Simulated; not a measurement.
TiAu: several calculations on one system

Part 1: Relaxation

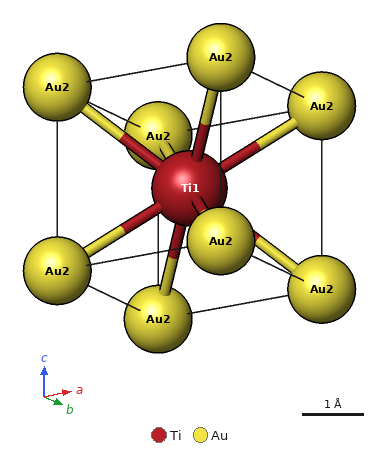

Starting structure of solid TiAu (set up in Pm-3m). A ball-and-stick model of the cell of the calculation, seen from a free direction.

Case: relaxed at 3 GPa.

Level of theory: DFT LDA, scalar-relativistic, plane waves, PAW.

The input:
```yaml
crystal:
  lattice:
    - [3.1915999563, 0.0, 0.0]
    - [0.0, 3.1915999563, 0.0]
    - [0.0, 0.0, 3.1915999563]
  atoms:
    - { symbol: Ti, position: [0.5, 0.5, 0.5] }
    - { symbol: Au, position: [0.0, 0.0, 0.0] }
basis:
  ecutwfc: 420
kpoints:
  mp_grid: { grid: [14, 14, 14] }
hamiltonian:
  xc: lda
scf:
  occupations: { method: fermi_dirac, width: 0.15 }
output:
  forces: true
  stress: true
  eigenvalues: true
relax:
  adjacent_minimum: "off"
  f_tol: 0.001
  max_steps: 60
  cell: { stress_tol: 0.02, p_target: 3.0 }
```

Run as
```bash
dft run input.yaml --threads 1 --pin off --max-ram 3072MiB --backend cpu --events-out ev --progress --plain --runs-dir out
```

> Predict the outcome.

The atoms keep their places relative to the cell (all moves are under 0.005 Å). The volume changes by −1.7 %, with a = b = c 3.192 → 3.174 Å (−0.6 %). Among the contacts that change: Ti1–Ti1 3.192 → 3.174 Å, Ti1–Au2 2.764 → 2.748 Å. The space group stays Pm-3m (No. 221). The energy rises by 2.5 meV per atom in 2 accepted moves (4 points after the start). With the target pressure of 3 GPa, the enthalpy E + pV changes by −2.6 meV per atom. All forces vanish by symmetry, so only the cell relaxes. Pressure: 0.00 GPa at the start and 3.00 GPa at the end. The line search rejected the trial step at point 1 of the run, counted from 0. The SCF was repeated once at an unchanged geometry on a basis and grid sized afresh for the cell, which shifted the energy by 0.1 meV per atom at most.

Part 2: Relaxation

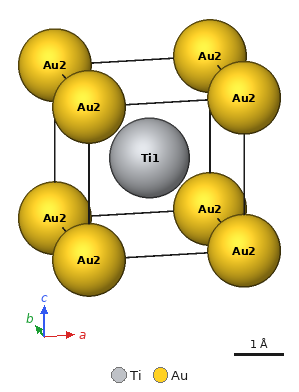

This is the input geometry for a relaxation of solid TiAu (set up in Pm-3m) (coarse preliminary run). Style: spheres-only. Shown: the cell of the calculation, slightly off an axis.

These are results of an electronic-structure code, DFT LDA, scalar-relativistic, plane waves, PAW, not measurements.

The input:
```yaml
crystal:
  lattice:
    - [3.254, 0.0, 0.0]
    - [0.0, 3.254, 0.0]
    - [0.0, 0.0, 3.254]
  atoms:
    - { symbol: Ti, position: [0.5, 0.5, 0.5] }
    - { symbol: Au, position: [0.0, 0.0, 0.0] }
basis:
  ecutwfc: 420
kpoints:
  mp_grid: { grid: [6, 6, 6] }
hamiltonian:
  xc: lda
scf:
  occupations: { method: gaussian, width: 0.1 }
output:
  forces: true
  stress: true
  eigenvalues: true
relax:
  adjacent_minimum: "off"
  f_tol: 0.05
  max_steps: 80
  cell: { stress_tol: 0.5 }
```

Launched with:
```bash
dft run input.yaml --threads 1 --pin off --max-ram 3072MiB --backend cpu --events-out ev --progress --plain --runs-dir out
```

Where does the relaxation end?

The atoms keep their places relative to the cell (all moves are under 0.005 Å). The drawn cell changes as follows: a = b = c 3.254 → 3.189 Å (−2.0 %); the volume changes by −5.9 %. Among the contacts that change: Ti1–Ti1 3.254 → 3.189 Å, Ti1–Au2 2.818 → 2.761 Å. The space group stays Pm-3m (No. 221). After 2 accepted moves (4 points after the start) the energy has fallen by 29.8 meV per atom. All forces vanish by symmetry, so only the cell relaxes. The pressure goes from −9.01 to 0.18 GPa. The line search rejected the trial step at point 1 of the run, counted from 0. The SCF was repeated once at an unchanged geometry on a basis and grid sized afresh for the cell, which shifted the energy by 0.2 meV per atom at most.

History of the run:

```csv
step,"E − E(0), meV/atom","pressure, GPa","volume, Å³/atom",note
0,0.00,-9.01,17.228,
1,46.46,19.15,14.829,rejected
2,-29.24,-1.59,16.380,
3,-30.04,0.19,16.209,
4,-29.79,0.18,16.209,"same geometry, new basis"
```

After the run, drawn alike:

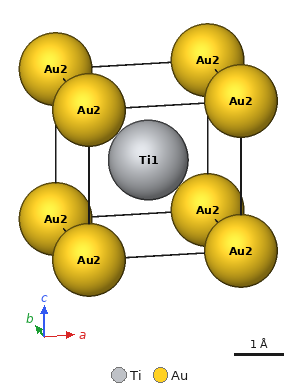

Part 3: Series

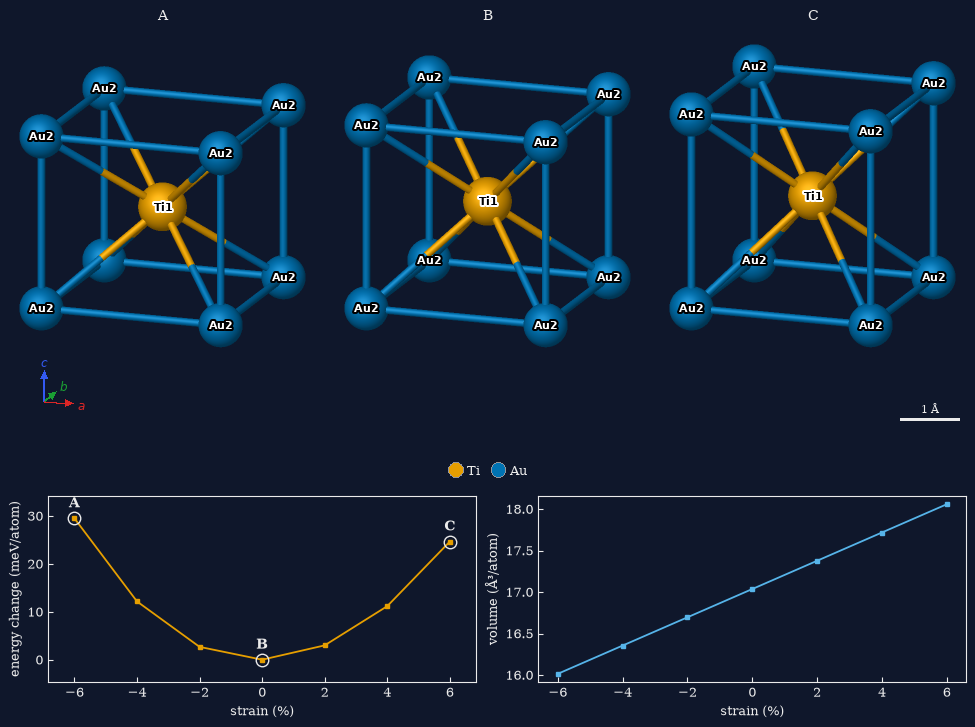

Members of a series of calculations on solid TiAu (set up in Pm-3m), marked on the first curve. A ball-and-stick model of the cell of the calculation, seen slightly off an axis.

The calculation used DFT r2SCAN, scalar-relativistic, plane waves, PAW. Set-up: plane-wave cutoff 500 eV; k-point mesh 16 × 16 × 16; occupations gaussian; smearing width 0.1 eV; no spin polarisation.

### Which kind of strain is it, and how does the structure respond?

Strain along c alone, the other axes held, atoms relaxed. A (strain −6.0 %): energy change 29.5 meV/atom, volume 16.01 Å³ per atom. B (strain 0.0 %): energy change 0.0 meV/atom, volume 17.04 Å³ per atom. C (strain 6.0 %): energy change 24.7 meV/atom, volume 18.06 Å³ per atom. The rest compares A with C. The volume changes by +12.8 %, with a = b unchanged at 3.242 Å, c 3.047 → 3.436 Å (+12.8 %). Near-neighbour distances before and after: Ti–Ti 3.047 → 3.436 Å, Au–Au 3.047 → 3.436 Å, Au–Ti 2.753 → 2.865 Å.

Wall times with 2 atoms in the input, where recorded: LDA cell relaxation (2 runs), 5 to 20 s each; r2SCAN single point (7 runs), 13 to 36 s each. They ran on one thread of various Arm Neoverse and Intel Xeon processors. The times give a sense of scale, and aren't a controlled comparison. The hosts were shared, so the times are rough. The program was a development build.
